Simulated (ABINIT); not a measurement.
Single-point calculation, with input and output: ZrN

ZrN (Fm-3m, 2 atoms in the cell), computed with Kohn-Sham DFT of a periodic cell, PBE, PseudoDojo NC SR PBE v0.4.1 standard, no spin polarisation (ABINIT 10.8.3).

The structure derives from an entry of the Crystallography Open Database.

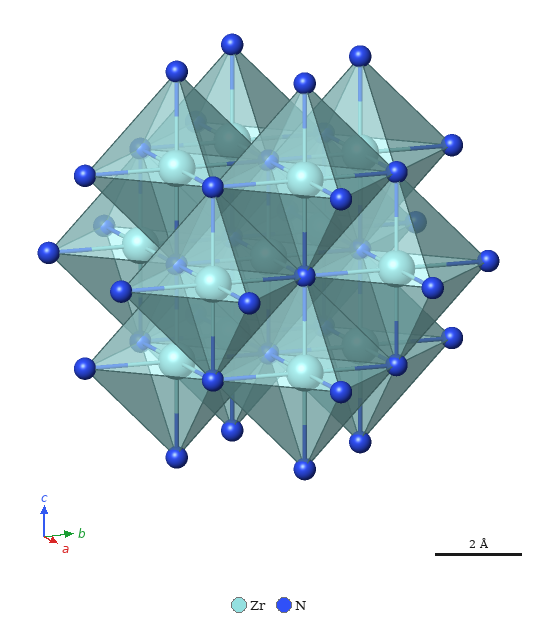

Fig. 1: The structure (polyhedral view of the cell 4 times as large as that of the calculation, set on its symmetry axes, seen slightly off an axis; polyhedra are completed across the faces of the cell). An atom can appear more than once, as a periodic image.

The input:
```
# Pseudopotentials
pp_dirpath "./"
pseudos "Zr.upf, N.upf"

# Structure
acell 3*1.0
rprim
     0.0000000000     4.3463700866     4.3463700866
     4.3463700866     0.0000000000     4.3463700866
     4.3463700866     4.3463700866     0.0000000000
ntypat 2
znucl 40 7
natom 2
typat 1 2
xred
     0.5000000000     0.5000000000     0.5000000000
     0.0000000000     0.0000000000     0.0000000000

# Plane-wave basis
ecut 952.398519 eV

# k points
kptopt 1
ngkpt 8 8 8
nshiftk 1
shiftk 0.0 0.0 0.0

# Exchange and correlation
ixc 11

# Bands and occupations
nband 13
occopt 3
tsmear 0.05 eV

# SCF cycle
nstep 100
tolvrs 1.0e-10

# Output
iomode 3
prtwf 0
prtden 0
prteig 0
prtebands 0
```

Machine: 4 threads of Arm Neoverse V2, 24 GiB of memory available, shared host.

Run as:
```bash
mpirun --bind-to none -np 4 abinit run.abi > log 2>&1
```

Output:
```
.Version 10.8.3 of ABINIT
 Symmetries : space group Fm -3 m (#225); Bravais cF (face-center cubic)
================================================================================
 Values of the parameters that define the memory need of the present run
     intxc =       0    ionmov =       0      iscf =       7    lmnmax =       6
     lnmax =       6     mgfft =      36  mpssoang =       3    mqgrid =    3001
     natom =       2  nloc_mem =       1    nspden =       1   nspinor =       1
    nsppol =       1      nsym =      48    n1xccc =    2501    ntypat =       2
    occopt =       3   xclevel =       2
       mpw =        1634          nfft =       46656          nkpt =          29
================================================================================
================================================================================

--------------------------------------------------------------------------------
------------- Echo of variables that govern the present computation ------------
--------------------------------------------------------------------------------
 -outvars: echo values of preprocessed input variables --------
            acell      1.0000000000E+00  1.0000000000E+00  1.0000000000E+00 Bohr
              amu      9.12240000E+01  1.40067400E+01
             ecut      3.50000000E+01 Hartree
              ixc          11
         kptrlatt        8    0    0      0    8    0      0    0    8
          kptrlen      4.91735642E+01
            natom           2
            nband          13
            ngfft          36      36      36
             nkpt          29
            nstep         100
             nsym          48
           ntypat           2
           occopt           3
           prtden           0
        prtebands           0
           prteig           0
            prtwf           0
            rprim      0.0000000000E+00  4.3463700866E+00  4.3463700866E+00
                       4.3463700866E+00  0.0000000000E+00  4.3463700866E+00
                       4.3463700866E+00  4.3463700866E+00  0.0000000000E+00
          spgroup         225
           tolvrs      1.00000000E-10
           tsmear      1.83746611E-03 Hartree
            typat      1  2
           xangst      2.2999999984E+00  2.2999999984E+00  2.2999999984E+00
                       0.0000000000E+00  0.0000000000E+00  0.0000000000E+00
            xcart      4.3463700866E+00  4.3463700866E+00  4.3463700866E+00
                       0.0000000000E+00  0.0000000000E+00  0.0000000000E+00
             xred      5.0000000000E-01  5.0000000000E-01  5.0000000000E-01
                       0.0000000000E+00  0.0000000000E+00  0.0000000000E+00
            znucl       40.00000    7.00000

================================================================================

 chkinp: Checking input parameters for consistency.

================================================================================
== DATASET  1 ==================================================================

--- !DatasetInfo
iteration_state: {dtset: 1, }
dimensions: {natom: 2, nkpt: 29, mband: 13, nsppol: 1, nspinor: 1, nspden: 1, mpw: 1634, }
cutoff_energies: {ecut:  35.0, pawecutdg:  -1.0, }
electrons: {nelect:   1.70000000E+01, charge:   0.00000000E+00, occopt:   3.00000000E+00, tsmear:   1.83746611E-03, }
meta: {optdriver: 0, ionmov: 0, optcell: 0, iscf: 7, paral_kgb: 0, }
...

 Exchange-correlation functional for the present dataset will be:
  GGA: Perdew-Burke-Ernzerhof functional - ixc=11
  J.P.Perdew, K.Burke, M.Ernzerhof, PRL 77, 3865 (1996)

 Real(R)+Recip(G) space primitive vectors, cartesian coordinates (Bohr,Bohr^-1):
 R(1)=  0.0000000  4.3463701  4.3463701  G(1)= -0.1150385  0.1150385  0.1150385
 R(2)=  4.3463701  0.0000000  4.3463701  G(2)=  0.1150385 -0.1150385  0.1150385
 R(3)=  4.3463701  4.3463701  0.0000000  G(3)=  0.1150385  0.1150385 -0.1150385
 Unit cell volume ucvol=  1.6421397E+02 bohr^3
 Angles (23,13,12)=  6.00000000E+01  6.00000000E+01  6.00000000E+01 degrees

 getcut: wavevector=  0.0000  0.0000  0.0000  ngfft=  36  36  36
         ecut(hartree)=     35.000   => boxcut(ratio)=   2.19918

--- Pseudopotential description ------------------------------------------------
- pspini: atom type   1  psp file is ./Zr.upf
12 -101130 2 -1 1622                          pspcod,pspxc,lmax,lloc,mmax
     nproj     2     2     2

- pspini: atom type   2  psp file is ./N.upf
12 -101130 1 -1 1058                          pspcod,pspxc,lmax,lloc,mmax
     nproj     2     2     0

   4.08144856E+02                                ecore*ucvol(ha*bohr**3)
--------------------------------------------------------------------------------

================================================================================

--- !BeginCycle
iteration_state: {dtset: 1, }
solver: {iscf: 7, nstep: 100, nline: 4, wfoptalg: 0, }
tolerances: {tolvrs: 1.00E-10, }
...

     iter   Etot(hartree)      deltaE(h)  residm     vres2
 ETOT  1  -60.920946912639    -6.092E+01 1.459E-01 8.925E+02
 ETOT  2  -60.687864785407     2.331E-01 3.003E-01 2.028E+03
 ETOT  3  -61.118985110495    -4.311E-01 1.152E-02 1.505E+01
 ETOT  4  -61.122556817810    -3.572E-03 5.115E-03 1.029E-01
 ETOT  5  -61.122501404597     5.541E-05 6.165E-04 3.290E-01
 ETOT  6  -61.122577075388    -7.567E-05 2.303E-03 1.455E-02
 ETOT  7  -61.122580149792    -3.074E-06 7.285E-04 4.008E-04
 ETOT  8  -61.122580239281    -8.949E-08 4.709E-04 4.259E-06
 ETOT  9  -61.122580240226    -9.452E-10 6.882E-04 3.270E-08
 ETOT 10  -61.122580240234    -7.951E-12 2.130E-04 2.131E-10
 ETOT 11  -61.122580240234     3.197E-13 5.430E-04 1.057E-12

 At SCF step   11       vres2   =  1.06E-12 < tolvrs=  1.00E-10 =>converged.

 Cartesian components of stress tensor (hartree/bohr^3)
  sigma(1 1)=  3.37478119E-05  sigma(3 2)=  0.00000000E+00
  sigma(2 2)=  3.37478119E-05  sigma(3 1)=  0.00000000E+00
  sigma(3 3)=  3.37478119E-05  sigma(2 1)=  0.00000000E+00

--- !ResultsGS
iteration_state: {dtset: 1, }
comment   : Summary of ground state results
lattice_vectors:
- [  0.0000000,   4.3463701,   4.3463701, ]
- [  4.3463701,   0.0000000,   4.3463701, ]
- [  4.3463701,   4.3463701,   0.0000000, ]
lattice_lengths: [   6.14670,    6.14670,    6.14670, ]
lattice_angles: [ 60.000,  60.000,  60.000, ] # degrees, (23, 13, 12)
lattice_volume:   1.6421397E+02
convergence: {deltae:  3.197E-13, res2:  1.057E-12, residm:  5.430E-04, diffor: null, }
etotal    :  -6.11225802E+01
entropy   :   0.00000000E+00
fermie    :   5.01179347E-01
cartesian_stress_tensor: # hartree/bohr^3
- [  3.37478119E-05,   0.00000000E+00,   0.00000000E+00, ]
- [  0.00000000E+00,   3.37478119E-05,   0.00000000E+00, ]
- [  0.00000000E+00,   0.00000000E+00,   3.37478119E-05, ]
pressure_GPa:  -9.9289E-01
xred      :
- [  5.0000E-01,   5.0000E-01,   5.0000E-01, Zr]
- [  0.0000E+00,   0.0000E+00,   0.0000E+00,  N]
cartesian_forces: # hartree/bohr
- [ -0.00000000E+00,  -0.00000000E+00,  -0.00000000E+00, ]
- [ -0.00000000E+00,  -0.00000000E+00,  -0.00000000E+00, ]
force_length_stats: {min:   0.00000000E+00, max:   0.00000000E+00, mean:   0.00000000E+00, }
...

 Integrated electronic density in atomic spheres:
 ------------------------------------------------
 Atom  Sphere_radius  Integrated_density
    1        2.00000          8.41650282
    2        2.00000          5.19179213
================================================================================

 ----iterations are completed or convergence reached----

 Mean square residual over all n,k,spin=   15.070E-07; max=  54.304E-05
 reduced coordinates (array xred) for    2 atoms
       0.500000000000      0.500000000000      0.500000000000
       0.000000000000      0.000000000000      0.000000000000
 rms dE/dt=  0.0000E+00; max dE/dt=  0.0000E+00; dE/dt below (all hartree)
    1       0.000000000000      0.000000000000      0.000000000000
    2       0.000000000000      0.000000000000      0.000000000000

 cartesian coordinates (angstrom) at end:
    1      2.29999999841887     2.29999999841887     2.29999999841887
    2      0.00000000000000     0.00000000000000     0.00000000000000

 cartesian forces (hartree/bohr) at end:
    1     -0.00000000000000    -0.00000000000000    -0.00000000000000
    2     -0.00000000000000    -0.00000000000000    -0.00000000000000
 frms,max,avg= 0.0000000E+00 0.0000000E+00   0.000E+00  0.000E+00  0.000E+00 h/b

 cartesian forces (eV/Angstrom) at end:
    1     -0.00000000000000    -0.00000000000000    -0.00000000000000
    2     -0.00000000000000    -0.00000000000000    -0.00000000000000
 frms,max,avg= 0.0000000E+00 0.0000000E+00   0.000E+00  0.000E+00  0.000E+00 e/A
 length scales=  1.000000000000  1.000000000000  1.000000000000 bohr
              =  0.529177210544  0.529177210544  0.529177210544 angstroms
 Fermi (or HOMO) energy (hartree) =   0.50118   Average Vxc (hartree)=  -0.46697
 Eigenvalues (hartree) for nkpt=  29  k points:
 kpt#   1, nband= 13, wtk=  0.00195, kpt=  0.0000  0.0000  0.0000 (reduced coord)
  -1.32326   -0.50123   -0.50123   -0.50123   -0.09517    0.40424    0.40424    0.40424
   0.48648    0.48648    0.48648    0.55858    0.55858
      occupation numbers for kpt#   1
   2.00000    2.00000    2.00000    2.00000    2.00000    2.00000    2.00000    2.00000
   1.99933    1.99933    1.99933    0.00000    0.00000
 prteigrs : prtvol=0 or 1, do not print more k-points.

--- !EnergyTerms
iteration_state     : {dtset: 1, }
comment             : Components of total free energy in Hartree
kinetic             :  2.14974331710709E+01
hartree             :  6.66897289137827E+00
xc                  : -1.31438699527160E+01
Ewald energy        : -5.20899980134543E+01
psp_core            :  2.48544537403948E+00
local_psp           : -3.09190438575720E+01
non_local_psp       :  4.37883760312565E+00
internal            : -6.11222227841280E+01
'-kT*entropy'       : -3.57456106032759E-04
total_energy        : -6.11225802402340E+01
total_energy_eV     : -1.66323013926797E+03
band_energy         : -3.48716844407565E+00
...

 Cartesian components of stress tensor (hartree/bohr^3)
  sigma(1 1)=  3.37478119E-05  sigma(3 2)=  0.00000000E+00
  sigma(2 2)=  3.37478119E-05  sigma(3 1)=  0.00000000E+00
  sigma(3 3)=  3.37478119E-05  sigma(2 1)=  0.00000000E+00

-Cartesian components of stress tensor (GPa)         [Pressure= -9.9289E-01 GPa]
- sigma(1 1)=  9.92894906E-01  sigma(3 2)=  0.00000000E+00
- sigma(2 2)=  9.92894906E-01  sigma(3 1)=  0.00000000E+00
- sigma(3 3)=  9.92894906E-01  sigma(2 1)=  0.00000000E+00

== END DATASET(S) ==============================================================
================================================================================

 -outvars: echo values of variables after computation  --------
            acell      1.0000000000E+00  1.0000000000E+00  1.0000000000E+00 Bohr
           etotal     -6.1122580240E+01
            fcart     -0.0000000000E+00 -0.0000000000E+00 -0.0000000000E+00
                      -0.0000000000E+00 -0.0000000000E+00 -0.0000000000E+00
            rprim      0.0000000000E+00  4.3463700866E+00  4.3463700866E+00
                       4.3463700866E+00  0.0000000000E+00  4.3463700866E+00
                       4.3463700866E+00  4.3463700866E+00  0.0000000000E+00
           strten      3.3747811905E-05  3.3747811905E-05  3.3747811905E-05
                       0.0000000000E+00  0.0000000000E+00  0.0000000000E+00
           xangst      2.2999999984E+00  2.2999999984E+00  2.2999999984E+00
                       0.0000000000E+00  0.0000000000E+00  0.0000000000E+00
             xred      5.0000000000E-01  5.0000000000E-01  5.0000000000E-01
                       0.0000000000E+00  0.0000000000E+00  0.0000000000E+00
 Calculation completed.
```

Results in brief:

| quantity | value |
| --- | --- |
| outcome | converged |
| space group (tolerance 0.01 Å) | Fm-3m (225) |
| electrons treated | 17 |
| free energy | −1663.2301 eV |
| Fermi energy | 13.638 eV |
| gap on the k-point mesh | none (metallic) |
| pressure | −0.99 GPa |
| largest force (length of the vector) | under 0.001 eV/Å |
| wall time | 6.6 s (CPU time 26 s) |
| peak memory | 0.24 GiB |

Remarks:

The cell holds an odd number of electrons but the run has no spin polarisation.
